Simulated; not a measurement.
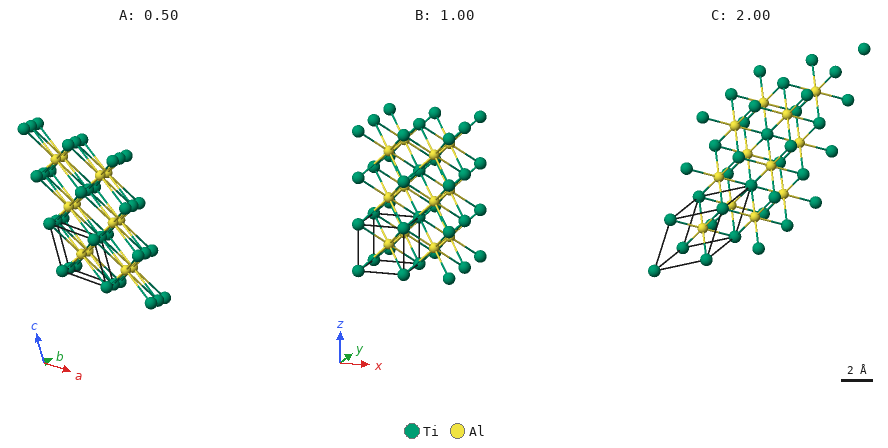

Energy scan for a crystal of TiAl (Pm-3m), in which the ratio of the cell's length along [111] to its lengths across, counted as 1 for the reference, is changed at fixed volume (a trigonal path), with the atoms kept at their fractional coordinates. x, y and z are the Cartesian axes of the input. The picture is a ball-and-stick view of the cell of the calculation, repeated 2 × 2 × 3 with one cell outlined, seen slightly off an axis.

Method: DFT PBE, scalar-relativistic, plane waves, PAW. Set-up: plane-wave cutoff 420 eV; k-point mesh 16 × 16 × 16; occupations gaussian; smearing width 0.15 eV; no spin polarisation. Energies (free energies at the smearing named) are counted from the cell as listed in its source, which wasn't relaxed.

> Order these geometries by energy, lowest first.

Lowest first: B (the relative ratio 1.00, 0 meV/atom), C (the relative ratio 2.00, 607 meV/atom), A (the relative ratio 0.50, 5814 meV/atom). Over the whole scan: the lowest computed point lies at the relative ratio 1.00 (0 meV/atom). At the ends of the scan the energy is 5814 meV/atom (0.50) and 607 meV/atom (2.00). The unrelaxed reference is under a pressure of 0.8 GPa. The distortion takes the space group from Pm-3m to R-3m, except for Fm-3m at 2.00. At the relative ratio 2.00 the cell of the drawing goes a 3.179 → 3.568 Å, b 3.179 → 3.568 Å, c 3.179 → 3.568 Å, α 90.0° → 60.0°, β 90.0° → 60.0°, γ 90.0° → 60.0°.

Cost: 6 of the runs behind this (PBE single point; inputs of 2 atoms) took 1.8 to 5.5 s of wall time each (median 5.1 s), on one thread (processor not recorded). The program was a development build.
